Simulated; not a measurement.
# KAg₂PS₄: geometry relaxation (part 2 of 2)

Continued. System: KAg₂PS₄ (I-42m, 8 atoms in the cell). Method: DFT PBEsol, scalar-relativistic, plane waves, PAW, no spin polarisation; cutoff 420 eV, 6×6×6 k-mesh, Gaussian smearing of 0.02 eV. The structure derives from an entry of the Crystallography Open Database.

Geometry of the input (Å; fractional positions):
```
-3.3236  3.3236  4.0846
3.3236  -3.3236  4.0846
3.3236  3.3236  -4.0846
K  0.5000  0.5000  0.0000
Ag 0.7500  0.2500  0.5000
Ag 0.2500  0.7500  0.5000
P  0.0000  0.0000  0.0000
S  0.3211  0.3211  0.3626
S  0.6789  0.0415  -0.0000
S  0.9585  0.9585  0.6374
S  0.0415  0.6789  0.0000
```

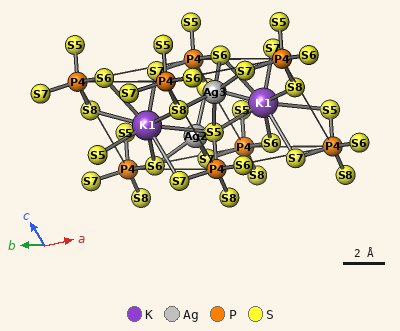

**Figure 1.** The geometry at step 2 of the log (ball-and-stick view of the reduced cell, seen at an oblique angle; bonded neighbours outside the cell are drawn too; atoms are numbered from 1 in the order of the input).

## Log, continued
```
SCF iter   1: F=—  HF=-20844.055493 eV  |F-HF|=—  |Δ(HF+E_count)|=         —  Δρ=4.82e-4  dr2=2.66e-4  ethr=3.49e-7  ⟨swp⟩=3.0  Hψ=7524  notcnv=0
preconditioner: auto → Resta (q_TF=auto, 2.375 Å⁻¹)  ε∞=5.7  [insulator: Δε(μ)=1.129 eV  Ē_g=9.877 eV  σ=0.020 eV  W_gap=1.00  n_scr=42 (ndim 8)  ℏωp=21.4 eV  f_vac=0.001  D(μ)=0.00/eV (n_scr^D=0)  ε∞_Penn≈5.7]
SCF iter   2: F=—  HF=-20844.055473 eV  |F-HF|=—  |Δ(HF+E_count)|=   2.02e-5  Δρ=2.79e-4  dr2=1.08e-4  ethr=3.49e-7  ⟨swp⟩=1.0  Hψ=1380  notcnv=0
SCF iter   3: F=—  HF=-20844.055464 eV  |F-HF|=—  |Δ(HF+E_count)|=   9.54e-6  Δρ=4.47e-5  dr2=3.51e-6  ethr=1.42e-7  ⟨swp⟩=2.3  Hψ=2237  notcnv=0
SCF iter   4: F=—  HF=-20844.055562 eV  |F-HF|=—  |Δ(HF+E_count)|=   9.84e-5  Δρ=2.35e-5  dr2=1.04e-6  ethr=4.61e-9  ⟨swp⟩=2.0  Hψ=2460  notcnv=0
SCF iter   5: F=—  HF=-20844.055562 eV  |F-HF|=—  |Δ(HF+E_count)|=   1.92e-7  Δρ=7.81e-6  dr2=1.21e-7  ethr=1.36e-9  ⟨swp⟩=2.8  Hψ=2789  notcnv=0
SCF iter   6: F=-20844.055562 eV  HF=-20844.055562 eV  |F-HF|=5.57e-10  |Δ(HF+E_count)|=   1.05e-8  Δρ=1.42e-6  dr2=5.98e-9  ethr=1.20e-10  ⟨swp⟩=9.7  Hψ=8837  notcnv=0
SCF 4 converged in 6 iterations: F = -20844.055562 eV  dr2 = 5.98e-9
relax step   4: F+E_penalty+E_count = -20844.05556215 eV  Δ(F+E_penalty+E_count) = -1.362e-3 eV  max|allowed force component| = 9.610e-3 eV/Å  Δτ_max = 0.0088 Å  P = +0.071 GPa  Ω = 174.474 Å³  energy of the carried Pulay correction = +6.364e-4 eV  (6 SCF iters, dr2 threshold 9.12e-8 eV, accepted)
Crystal: 8 atoms, lattice volume = 175.128 Å³
Basis set: ecut = 420 eV, 3429 PW (Γ), exchange–correlation on 90×90×90 points (8 copies of the dense FFT grid, shifted against one another)
iter 1 solved again at ethr=2.89e-7 eV; its pass at ethr=3.10e-3 eV (dr2=2.20e-4 eV) is discarded
SCF iter   1: F=—  HF=-20844.055976 eV  |F-HF|=—  |Δ(HF+E_count)|=         —  Δρ=3.95e-4  dr2=2.19e-4  ethr=2.89e-7  ⟨swp⟩=3.1  Hψ=7380  notcnv=0
preconditioner: auto → Resta (q_TF=auto, 2.374 Å⁻¹)  ε∞=5.7  [insulator: Δε(μ)=1.166 eV  Ē_g=9.876 eV  σ=0.020 eV  W_gap=1.00  n_scr=42 (ndim 8)  ℏωp=21.4 eV  f_vac=0.001  D(μ)=0.00/eV (n_scr^D=0)  ε∞_Penn≈5.7]
SCF iter   2: F=—  HF=-20844.055955 eV  |F-HF|=—  |Δ(HF+E_count)|=   2.18e-5  Δρ=2.28e-4  dr2=8.40e-5  ethr=2.89e-7  ⟨swp⟩=1.0  Hψ=1380  notcnv=0
SCF iter   3: F=—  HF=-20844.055946 eV  |F-HF|=—  |Δ(HF+E_count)|=   8.40e-6  Δρ=3.86e-5  dr2=3.87e-6  ethr=1.11e-7  ⟨swp⟩=2.3  Hψ=2254  notcnv=0
SCF iter   4: F=—  HF=-20844.056047 eV  |F-HF|=—  |Δ(HF+E_count)|=   1.01e-4  Δρ=1.93e-5  dr2=8.64e-7  ethr=5.10e-9  ⟨swp⟩=2.6  Hψ=2355  notcnv=0
SCF iter   5: F=—  HF=-20844.056047 eV  |F-HF|=—  |Δ(HF+E_count)|=   4.25e-8  Δρ=9.34e-6  dr2=1.79e-7  ethr=1.14e-9  ⟨swp⟩=2.0  Hψ=2436  notcnv=0
SCF iter   6: F=-20844.056047 eV  HF=-20844.056047 eV  |F-HF|=4.37e-9  |Δ(HF+E_count)|=   1.56e-8  Δρ=2.57e-6  dr2=1.48e-8  ethr=5.95e-11  ⟨swp⟩=10.4  Hψ=9068  notcnv=0
SCF 5 converged in 6 iterations: F = -20844.056047 eV  dr2 = 1.48e-8
relax step   5: F+E_penalty+E_count = -20844.05604731 eV  Δ(F+E_penalty+E_count) = -4.852e-4 eV  max|allowed force component| = 4.101e-3 eV/Å  Δτ_max = 0.0052 Å  P = +0.016 GPa  Ω = 175.128 Å³  energy of the carried Pulay correction = +5.660e-4 eV  (6 SCF iters, dr2 threshold 4.52e-8 eV, accepted)
Initial wavefunctions: pseudopotential atomic-orbital guess (no wavefunctions were taken with the density)
iter 1 solved again at ethr=1.23e-6 eV; its pass at ethr=3.10e-3 eV (dr2=9.32e-4 eV) is discarded
SCF iter   1: F=—  HF=-20844.055364 eV  |F-HF|=—  |Δ(HF+E_count)|=         —  Δρ=4.78e-5  dr2=6.04e-7  ethr=1.23e-6  ⟨swp⟩=3.9  Hψ=10082  notcnv=0
eigensolver tolerance schedule: the retry pair's looser diagonalisation over-reported the residual by 1543.21 of it (diagonalisation noise at 1.57 of the residual, at the tolerance the schedule requests for it); recorded, not acted on — ethr = c·dr2/N_el stays at c = 1.0e-1
preconditioner: auto → Resta (q_TF=auto, 2.374 Å⁻¹)  ε∞=5.7  [insulator: Δε(μ)=1.165 eV  Ē_g=9.876 eV  σ=0.020 eV  W_gap=1.00  n_scr=42 (ndim 8)  ℏωp=21.4 eV  f_vac=0.001  D(μ)=0.00/eV (n_scr^D=0)  ε∞_Penn≈5.7]
SCF iter   2: F=—  HF=-20844.055467 eV  |F-HF|=—  |Δ(HF+E_count)|=   1.03e-4  Δρ=2.39e-5  dr2=1.98e-7  ethr=7.94e-10  ⟨swp⟩=3.2  Hψ=3006  notcnv=0
SCF iter   3: F=—  HF=-20844.055467 eV  |F-HF|=—  |Δ(HF+E_count)|=   2.49e-7  Δρ=7.60e-6  dr2=1.75e-8  ethr=2.61e-10  ⟨swp⟩=2.0  Hψ=1894  notcnv=0
SCF iter   4: F=—  HF=-20844.055467 eV  |F-HF|=—  |Δ(HF+E_count)|=   2.70e-8  Δρ=6.75e-7  dr2=8.21e-10  ethr=2.30e-11  ⟨swp⟩=2.0  Hψ=2516  notcnv=0
SCF iter   5: F=—  HF=-20844.055467 eV  |F-HF|=—  |Δ(HF+E_count)|=  1.75e-10  Δρ=2.15e-7  dr2=1.78e-10  ethr=1.08e-12  ⟨swp⟩=2.3  Hψ=2222  notcnv=0
SCF iter   6: F=-20844.055467 eV  HF=-20844.055467 eV  |F-HF|=7.28e-12  |Δ(HF+E_count)|=  1.46e-11  Δρ=8.83e-8  dr2=1.92e-11  ethr=1.00e-12  ⟨swp⟩=6.9  Hψ=6597  notcnv=0
SCF 6 converged in 6 iterations: F = -20844.055467 eV  dr2 = 1.92e-11
relax step   6: F+E_penalty+E_count = -20844.05546704 eV  Δ(F+E_penalty+E_count) = +5.803e-4 eV  max|allowed force component| = 4.127e-3 eV/Å  Δτ_max = 0.0000 Å  P = +0.016 GPa  Ω = 175.128 Å³  stress off target by 1.69e-2 GPa  SCF on the basis re-selected at this cell (its energy is not comparable with the rows above)  (6 SCF iters)
basis re-selected at this cell: Δ(F+E_penalty+E_count) = +5.803e-4 eV, ΔP = +0.000 GPa vs the last step (what re-selecting the basis moved, of the pressure what is left beyond the Pulay correction that the steps carried, after the strain that the cell walked since its last selection, with what the two solves' SCF thresholds leave and, on support functions, any second-order correction that the steps lacked; it is no measure of the basis error at this ecutwfc). This SCF's stress stands 1.69e-2 GPa from its target on what of the cell is left free (relax.cell.stress_tol is 5.00e-2 GPa) and its largest allowed force component is 4.13e-3 eV/Å (relax.f_tol is 5.00e-3 eV/Å): within both
SCF converged after 6 iterations
Free energy (F): -20844.055467 eV
Harris-Foulkes:  -20844.055467 eV  (|F-HF|=7.28e-12)
Internal energy: -20844.055467 eV  (E = F + TS)
E sigma→0 (E₀):  -20844.055467 eV
Fermi energy:    7.969926 eV
--- Per-component energies (eV) ---
  E_band       = -876.040263
  E_kinetic    = 1811.797958
  E_local      = -8121.245405  (includes V_loc(G=0)·N_el)
  E_nonlocal   = 329.356777
  E_hartree    = 3515.058581
  E_xc         = -946.143960
  E_vxc        = -1042.289728  (∫ρ·V_xc dr)
  E_paw        = -11324.662494  (= ΣΔE_a)
  E_vpaw       = -883.777816  (= ΣTr[D̂ρ^β])
  E_aug_tail   = 0.000594  (compensation charges beyond the density's cutoff)
  E_ewald      = -6109.264775
  E_core_change = 1.047257  (= ΣΔE_core)
  E_smearing   = -0.000000  (= −TS)
  E_closure    = -0.000000  (closes the sum)
  Σ components = -20844.055467   (vs F -20844.055467, Δ=0.00e0)
--- Forces (eV/Å), atoms counted from 1 ---
  atom   1  K     -0.00000000     0.00000000     0.00000000
  atom   2  Ag    -0.00000000     0.00000000     0.00000000
  atom   3  Ag    -0.00000000    -0.00000000     0.00000000
  atom   4  P     -0.00000000    -0.00000000     0.00000000
  atom   5  S      0.00412686     0.00412686     0.00023212
  atom   6  S      0.00412686    -0.00412686    -0.00023212
  atom   7  S     -0.00412686    -0.00412686     0.00023212
  atom   8  S     -0.00412686     0.00412686    -0.00023212
  max |Σ_I F_I| component: 2.43e-17 eV/Å
--- Stress (GPa, compression-positive) ---
        0.016920       0.000000       0.000000
       -0.000000       0.016920      -0.000000
        0.000000      -0.000000       0.014273
  P = ⅓ Tr σ = 0.0160 GPa (0.160 kbar)
--- Band table (eV; the first three rows and the last of 30) ---
  k-point 0: bands = ["-83.7358", "-83.7357", "-47.2767", "-47.2767", "-47.2765", "-47.2765", "-47.2511", "-47.2506", "-22.1040", "-8.6907", "-5.9412", "-5.9412", "-5.7857", "-5.5944", "-5.5254", "-5.5254", "-2.0950", "0.9455", "1.1888", "1.1888", "2.2026", "2.8077", "3.0454", "3.0454", "3.1956", "3.2996", "3.6143", "3.6143", "3.6488", "4.3367", "4.4039", "5.3035", "5.3586", "5.3586", "5.4307", "6.0790", "6.0790", "6.4897", "8.5524", "10.3508", "10.7695", "10.9619", "10.9619", "11.9550", "12.4379", "12.4650"]
  k-point 1: bands = ["-83.7358", "-83.7357", "-47.2767", "-47.2766", "-47.2766", "-47.2765", "-47.2511", "-47.2506", "-22.1039", "-8.6650", "-5.9592", "-5.9543", "-5.7878", "-5.7051", "-5.5349", "-5.4721", "-1.9648", "0.9937", "1.0113", "1.3050", "2.2483", "2.8329", "2.8975", "2.9870", "3.3212", "3.4444", "3.5700", "3.6646", "3.8986", "4.2834", "4.4845", "4.8993", "4.9088", "5.3743", "5.7121", "5.9626", "6.1782", "6.3005", "9.2192", "10.2121", "10.5176", "10.6231", "11.0295", "11.7036", "12.5138", "12.8819"]
  k-point 2: bands = ["-83.7358", "-83.7357", "-47.2767", "-47.2767", "-47.2765", "-47.2765", "-47.2511", "-47.2506", "-22.1038", "-8.6055", "-6.0941", "-5.9819", "-5.9772", "-5.5593", "-5.5522", "-5.4285", "-1.7093", "0.7249", "1.1943", "1.4631", "2.3777", "2.5398", "2.8060", "3.0040", "3.3834", "3.5465", "3.5631", "3.7226", "4.0454", "4.1182", "4.5180", "4.8539", "4.9504", "5.2815", "5.5474", "5.6877", "6.0033", "6.8316", "9.6045", "10.1835", "10.2690", "10.4212", "10.8325", "11.4271", "12.6275", "12.8386"]
  k-point 29: bands = ["-83.7358", "-83.7357", "-47.2767", "-47.2767", "-47.2765", "-47.2765", "-47.2511", "-47.2506", "-22.1036", "-8.5206", "-6.2965", "-6.1409", "-6.1409", "-5.4112", "-5.3870", "-5.3870", "-1.6957", "1.6751", "1.6751", "1.6978", "2.0205", "2.4868", "2.7438", "3.0151", "3.0151", "3.3861", "3.6267", "3.6658", "3.8171", "3.8368", "3.8368", "4.6789", "4.6789", "4.8153", "5.1404", "6.4097", "6.4097", "7.3875", "9.0650", "10.3455", "10.3455", "10.8333", "11.3450", "11.5790", "11.6950", "13.0829"]
--- Relaxed structure (5 steps of the walk, 5 accepted, 1 SCFs on fresh bases) ---
  F+E_penalty+E_count = -20844.05546704 eV   max|allowed force component| = 4.127e-3 eV/Å   (the final SCF, on the basis selected at the relaxed cell)
  cell:  # Å, volume = 175.1282 Å³
    - [-3.2513679001178826, 3.2513679001178826, 4.141559074500965]
    - [3.2513679001178826, -3.2513679001178826, 4.141559074500965]
    - [3.2513679001178826, 3.2513679001178826, -4.141559074500965]
  atoms:
    - { symbol: K, position: [0.5, 0.5, 8.155452546866243e-21] }
    - { symbol: Ag, position: [0.75, 0.25000000000000006, 0.5] }
    - { symbol: Ag, position: [0.25000000000000006, 0.75, 0.5] }
    - { symbol: P, position: [2.0769734278035414e-21, 5.916514125586783e-20, 8.155452546866273e-21] }
    - { symbol: S, position: [0.32534542528821453, 0.32534542528821453, 0.3694715811382786] }
    - { symbol: S, position: [0.6746545747117856, 0.04412615585006413, 0.0] }
    - { symbol: S, position: [0.9558738441499359, 0.9558738441499359, 0.6305284188617214] }
    - { symbol: S, position: [0.04412615585006413, 0.6746545747117856, 0.0] }
```

## Trajectory as extended XYZ (Å, eV, eV/Å), 6 frames, from step=1 to step=6
```
8
Lattice="-3.3236 3.3236 4.0846 3.3236 -3.3236 4.0846 3.3236 3.3236 -4.0846" Properties=species:S:1:pos:R:3:forces:R:3 step=1 energy=-20843.99423 pressure_GPa=-1.25
K     0.0000    0.0000    4.0846    0.0000   0.0000   0.0000
Ag    0.0000    3.3236    2.0423    0.0000   0.0000   0.0000
Ag    3.3236    0.0000    2.0423    0.0000   0.0000   0.0000
P     0.0000    0.0000    0.0000    0.0000   0.0000   0.0000
S     1.2052    1.2052    1.1421    0.1765   0.1765   0.2368
S    -2.1184    2.1184    2.9426    0.1765  -0.1765  -0.2368
S     2.1184    2.1184    5.2267   -0.1765  -0.1765   0.2368
S     2.1184   -2.1184    2.9426   -0.1765   0.1765  -0.2368
8
Lattice="-3.2775 3.2775 4.0726 3.2775 -3.2775 4.0726 3.2775 3.2775 -4.0726" Properties=species:S:1:pos:R:3:forces:R:3 step=2 energy=-20844.05144 pressure_GPa=-0.20
K     0.0000    0.0000    4.0726    0.0000   0.0000   0.0000
Ag    0.0000    3.2775    2.0363    0.0000   0.0000   0.0000
Ag    3.2775    0.0000    2.0363    0.0000   0.0000   0.0000
P     0.0000    0.0000    0.0000    0.0000   0.0000   0.0000
S     1.2035    1.2035    1.1605    0.0236   0.0236   0.0063
S    -2.0741    2.0741    2.9120    0.0236  -0.0236  -0.0063
S     2.0741    2.0741    5.2331   -0.0236  -0.0236   0.0063
S     2.0741   -2.0741    2.9120   -0.0236   0.0236  -0.0063
8
Lattice="-3.2643 3.2643 4.0872 3.2643 -3.2643 4.0872 3.2643 3.2643 -4.0872" Properties=species:S:1:pos:R:3:forces:R:3 step=3 energy=-20844.05420 pressure_GPa=0.06
K     0.0000    0.0000    4.0872    0.0000   0.0000   0.0000
Ag    0.0000    3.2643    2.0436    0.0000   0.0000   0.0000
Ag    3.2643    0.0000    2.0436    0.0000   0.0000   0.0000
P     0.0000    0.0000    0.0000    0.0000   0.0000   0.0000
S     1.2030    1.2030    1.1623    0.0006   0.0006  -0.0176
S    -2.0614    2.0614    2.9249    0.0006  -0.0006   0.0176
S     2.0614    2.0614    5.2495   -0.0006  -0.0006  -0.0176
S     2.0614   -2.0614    2.9249   -0.0006   0.0006   0.0176
8
Lattice="-3.2564 3.2564 4.1133 3.2564 -3.2564 4.1133 3.2564 3.2564 -4.1133" Properties=species:S:1:pos:R:3:forces:R:3 step=4 energy=-20844.05556 pressure_GPa=0.07
K     0.0000    0.0000    4.1133    0.0000   0.0000   0.0000
Ag    0.0000    3.2564    2.0567    0.0000   0.0000   0.0000
Ag    3.2564    0.0000    2.0567    0.0000   0.0000   0.0000
P     0.0000    0.0000    0.0000    0.0000   0.0000   0.0000
S     1.2031    1.2031    1.1620   -0.0072  -0.0072  -0.0096
S    -2.0533    2.0533    2.9513   -0.0072   0.0072   0.0096
S     2.0533    2.0533    5.2753    0.0072   0.0072  -0.0096
S     2.0533   -2.0533    2.9513    0.0072  -0.0072   0.0096
8
Lattice="-3.2514 3.2514 4.1416 3.2514 -3.2514 4.1416 3.2514 3.2514 -4.1416" Properties=species:S:1:pos:R:3:forces:R:3 step=5 energy=-20844.05605 pressure_GPa=0.02
K     0.0000    0.0000    4.1416    0.0000   0.0000   0.0000
Ag    0.0000    3.2514    2.0708    0.0000   0.0000   0.0000
Ag    3.2514    0.0000    2.0708    0.0000   0.0000   0.0000
P     0.0000    0.0000    0.0000    0.0000   0.0000   0.0000
S     1.2013    1.2013    1.1647    0.0041   0.0041   0.0002
S    -2.0501    2.0501    2.9769    0.0041  -0.0041  -0.0002
S     2.0501    2.0501    5.3062   -0.0041  -0.0041   0.0002
S     2.0501   -2.0501    2.9769   -0.0041   0.0041  -0.0002
8
Lattice="-3.2514 3.2514 4.1416 3.2514 -3.2514 4.1416 3.2514 3.2514 -4.1416" Properties=species:S:1:pos:R:3:forces:R:3 step=6 energy=-20844.05547 pressure_GPa=0.02
K     0.0000    0.0000    4.1416    0.0000   0.0000   0.0000
Ag    0.0000    3.2514    2.0708    0.0000   0.0000   0.0000
Ag    3.2514    0.0000    2.0708    0.0000   0.0000   0.0000
P     0.0000    0.0000    0.0000    0.0000   0.0000   0.0000
S     1.2013    1.2013    1.1647    0.0041   0.0041   0.0002
S    -2.0501    2.0501    2.9769    0.0041  -0.0041  -0.0002
S     2.0501    2.0501    5.3062   -0.0041  -0.0041   0.0002
S     2.0501   -2.0501    2.9769   -0.0041   0.0041  -0.0002
```

## Key numbers

```tsv
quantity	value
outcome	converged
space group (tolerance 0.01 Å)	I-42m (121)
electrons treated	76
free energy	−20844.0555 eV
Fermi energy	7.970 eV
gap on the k-point mesh	1.16 eV
pressure	0.02 GPa
final volume	175.13 Å³
largest force (length of the vector) at the end	0.006 eV/Å
final cell	a = 6.188 Å, b = 6.188 Å, c = 6.188 Å, α = 116.61°, β = 116.61°, γ = 95.98°
hardware	4 threads of an x86-64 CPU, shared host
wall time	26 s (CPU time 100 s)
peak memory	0.72 GiB
```
